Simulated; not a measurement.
## Single-point calculation of Ge (part 2 of 2)

Continued. System: Ge (slab, 10 atoms in the cell). Method: DFT PBEsol, scalar-relativistic, plane waves, PAW, no spin polarisation; cutoff 420 eV, 9×9×1 k-mesh, Gaussian smearing of 0.1 eV. The structure derives from a Materials Project entry. It belongs to a series of runs on one base structure; here: vacuum: 10.

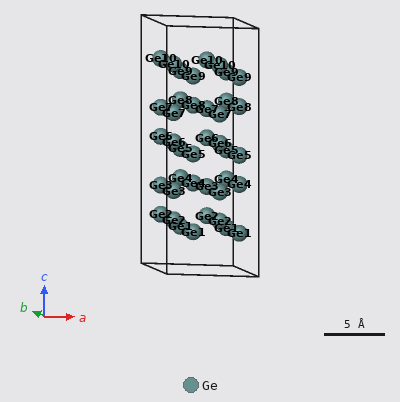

Figure 1. The input geometry (spheres-only view of the 2 × 2 repeat of the cell, with the vacuum cut short, seen slightly off an axis; atoms are numbered from 1 in the order of the input).

Output, continued
```
  k-point 1: bands = ["-20.7246", "-20.7239", "-20.6710", "-20.6561", "-20.6542", "-20.6506", "-20.6423", "-20.6365", "-20.6344", "-20.6278", "-20.5751", "-20.5722", "-20.5664", "-20.5606", "-20.5577", "-20.5552", "-20.4848", "-20.4839", "-20.4535", "-20.4410", "-20.4262", "-20.4202", "-20.3996", "-20.3983", "-20.3978", "-20.3939", "-20.3579", "-20.3545", "-20.3544", "-20.3527", "-20.2633", "-20.2633", "-20.2617", "-20.2617", "-20.1981", "-20.1981", "-20.1937", "-20.1937", "-20.1758", "-20.1758", "-20.0562", "-20.0562", "-19.9917", "-19.9917", "-19.9908", "-19.9908", "-19.9510", "-19.9510", "-19.9473", "-19.9473", "-8.3165", "-7.9038", "-7.3837", "-6.7713", "-6.4293", "-2.8847", "-1.7297", "-0.3440", "1.1198", "1.6157", "2.0610", "2.1887", "2.5680", "2.6261", "2.9423", "3.2007", "3.3797", "3.8685", "4.0743", "4.1564", "4.6045", "5.2384", "5.5954", "6.0494", "6.3923", "6.4065", "6.8325", "7.1017", "7.1108", "7.7009", "7.7083", "7.8637", "8.2940", "8.3309"]
  k-point 2: bands = ["-20.7291", "-20.7290", "-20.6829", "-20.6566", "-20.6533", "-20.6478", "-20.6473", "-20.6314", "-20.6247", "-20.6085", "-20.5755", "-20.5740", "-20.5538", "-20.5464", "-20.5445", "-20.5387", "-20.5001", "-20.4990", "-20.4660", "-20.4390", "-20.4364", "-20.4194", "-20.4146", "-20.4080", "-20.4044", "-20.3927", "-20.3569", "-20.3508", "-20.3451", "-20.3437", "-20.2672", "-20.2672", "-20.2603", "-20.2603", "-20.1992", "-20.1992", "-20.1829", "-20.1829", "-20.1726", "-20.1726", "-20.0486", "-20.0486", "-20.0059", "-20.0059", "-20.0024", "-20.0024", "-19.9494", "-19.9494", "-19.9364", "-19.9364", "-7.9230", "-7.5119", "-6.9920", "-6.3740", "-6.0199", "-3.0042", "-2.0129", "-0.9679", "-0.0243", "0.2937", "0.5213", "0.8968", "1.7098", "2.0226", "2.4024", "2.7146", "2.8445", "3.3334", "3.5361", "4.0214", "4.2001", "5.3438", "5.4076", "5.9526", "6.4793", "6.5702", "7.3368", "7.7145", "7.8621", "8.2288", "8.6021", "8.6482", "8.7671", "9.2595"]
  k-point 11: bands = ["-20.7523", "-20.7130", "-20.7130", "-20.6728", "-20.6716", "-20.6266", "-20.6266", "-20.5959", "-20.5959", "-20.5862", "-20.5647", "-20.5635", "-20.5635", "-20.5091", "-20.5089", "-20.5076", "-20.5076", "-20.4976", "-20.4976", "-20.4669", "-20.4669", "-20.4561", "-20.4541", "-20.4217", "-20.4217", "-20.3915", "-20.3613", "-20.3613", "-20.3133", "-20.3127", "-20.2854", "-20.2854", "-20.2316", "-20.2316", "-20.2172", "-20.2172", "-20.1661", "-20.1661", "-20.1514", "-20.1514", "-20.0370", "-20.0370", "-20.0196", "-20.0196", "-20.0022", "-20.0022", "-20.0015", "-20.0015", "-19.9018", "-19.9018", "-5.6053", "-5.6053", "-5.3761", "-5.3761", "-4.0243", "-4.0243", "-3.6551", "-3.6551", "-3.3627", "-3.3627", "-0.6607", "-0.2574", "0.2162", "0.7417", "0.9922", "1.1182", "1.1182", "1.8931", "1.8931", "3.9436", "3.9436", "6.0532", "6.3161", "6.3161", "7.0985", "7.8196", "7.8196", "8.3790", "9.5010", "9.5010", "9.7586", "9.9573", "9.9573", "10.7548"]
```

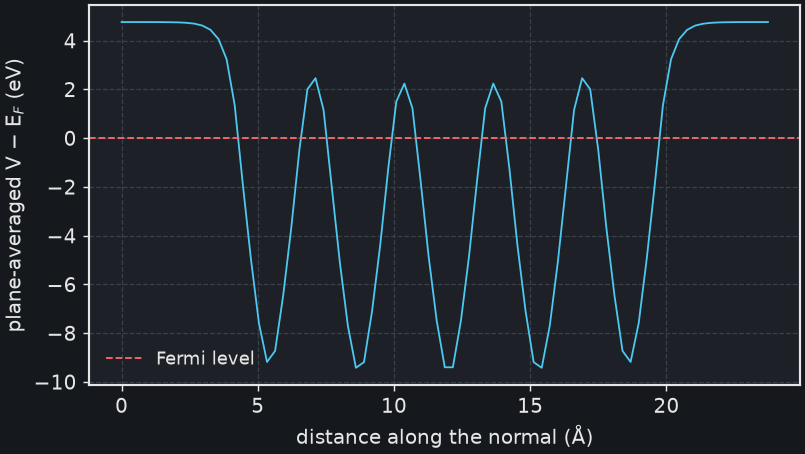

Figure 2. Plane average of the electrostatic potential energy of an electron across the cell, from the Fermi level. The vacuum level lies 4.77 eV above the Fermi level.

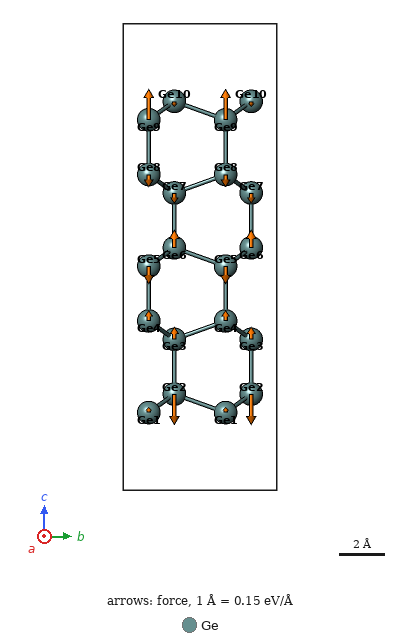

Figure 3. Forces on the atoms as orange arrows (ball-and-stick view of the 1 × 2 repeat of the cell, with the vacuum cut short, along the a axis; atoms are numbered from 1 in the order of the input). The largest act on Ge2, Ge9 (0.21 eV/Å); Ge5, Ge6 (0.12 eV/Å); Ge3, Ge8 (0.09 eV/Å); Ge4, Ge7 (0.07 eV/Å). The geometry is not a stationary point of this energy.

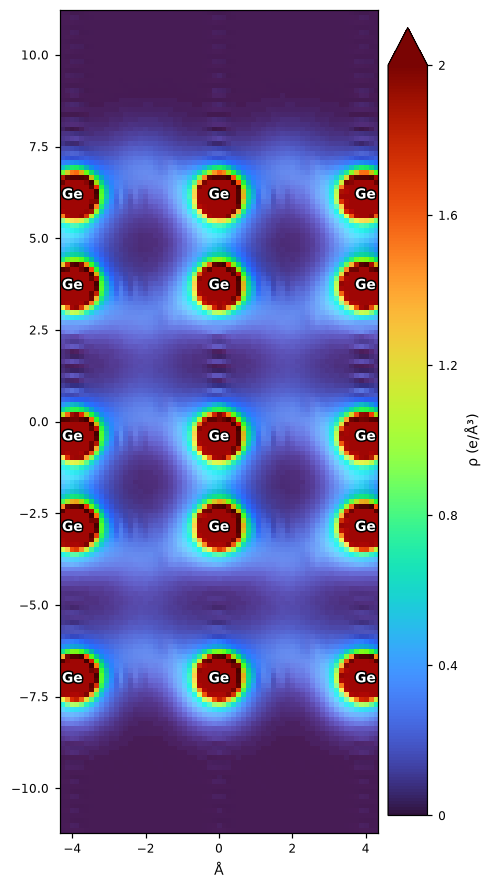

Figure 4. Valence pseudo-density on the (010) plane of the calculation cell, a cut from vacuum to vacuum. Ge–Ge (2.47 Å): ρ at the midpoint is about 0.49 e/Å³. The density dies away to nearly zero in the vacuum. The fields are those of the smooth PAW valence density.

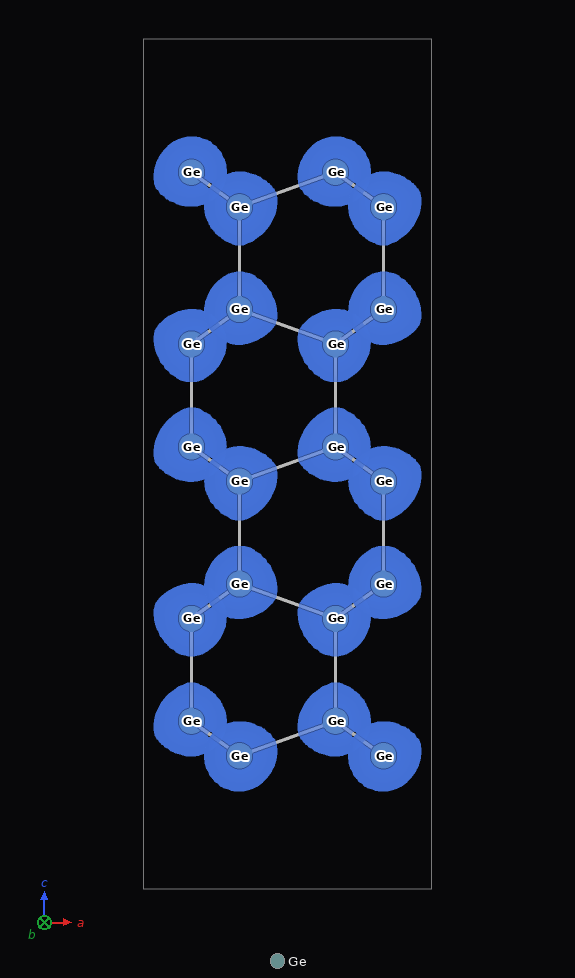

Figure 5. Isosurface of the valence charge density (pseudo) at 0.6 e/Å³ (blue), seen along the b axis. Sticks mark near contacts. At this value the density breaks into separate islands; it holds about 75 % of the electrons treated as valence (semicore included). It is pinched off along the Ge–Ge (2.45 Å) contacts. On the grid the lowest density along these lines, outside the cores, is 0.5 e/Å³ (Ge–Ge, 2.45 Å).

The run was set up as follows.

The input
```yaml
crystal:
  lattice:
    - [3.9969678635, 0.0, 0.0]
    - [-1.9984839317, 3.4614757079, 0.0]
    - [0.0, 0.0, 24.0227094328]
  atoms:
    - { symbol: Ge, position: [0.6666666667, 0.3333333333, 0.2081363892] }
    - { symbol: Ge, position: [0.3333333333, 0.6666666667, 0.2426861621] }
    - { symbol: Ge, position: [0.3333333333, 0.6666666667, 0.3454307514] }
    - { symbol: Ge, position: [0.6666666667, 0.3333333333, 0.3799805243] }
    - { symbol: Ge, position: [0.6666666667, 0.3333333333, 0.4827251136] }
    - { symbol: Ge, position: [0.3333333333, 0.6666666667, 0.5172748864] }
    - { symbol: Ge, position: [0.3333333333, 0.6666666667, 0.6200194757] }
    - { symbol: Ge, position: [0.6666666667, 0.3333333333, 0.6545692486] }
    - { symbol: Ge, position: [0.6666666667, 0.3333333333, 0.7573138379] }
    - { symbol: Ge, position: [0.3333333333, 0.6666666667, 0.7918636108] }
basis:
  ecutwfc: 420
kpoints:
  mp_grid: { grid: [9, 9, 1] }
hamiltonian:
  xc: pbesol
scf:
  occupations: { method: gaussian, width: 0.1 }
output:
  forces: true
  stress: true
  eigenvalues: true
  write_density: true
  write_potential: true
  elf: true
  volumetric_format: npy
efield:
  axis: 3
  dipole_correction: true
  ramp_width: 0.04
```

Launched with:
```bash
dft run input.yaml --threads 1 --pin off --max-ram 2560MiB --backend cpu --events-out ev --progress --plain --runs-dir out
```

Key numbers

- outcome: converged
- electrons treated: 140
- free energy: −42532.6318 eV
- work function, top face: 4.77 eV
- work function, bottom face: 4.77 eV
- Fermi energy: 3.987 eV
- gap on the k-point mesh: none (metallic)
- work function (upper face): 4.77 eV
- largest force (length of the vector): 0.211 eV/Å
- hardware: 1 thread of Intel Xeon @ 2.50GHz (Skylake/Cascade Lake), 12 GiB of memory available, shared host
- wall time: 46 s
- peak memory: 0.67 GiB

Remarks

The program warns: the density in the vacuum is higher than it should be, so vacuum levels may be off; the exchange-correlation potential is rough where the density is thin.
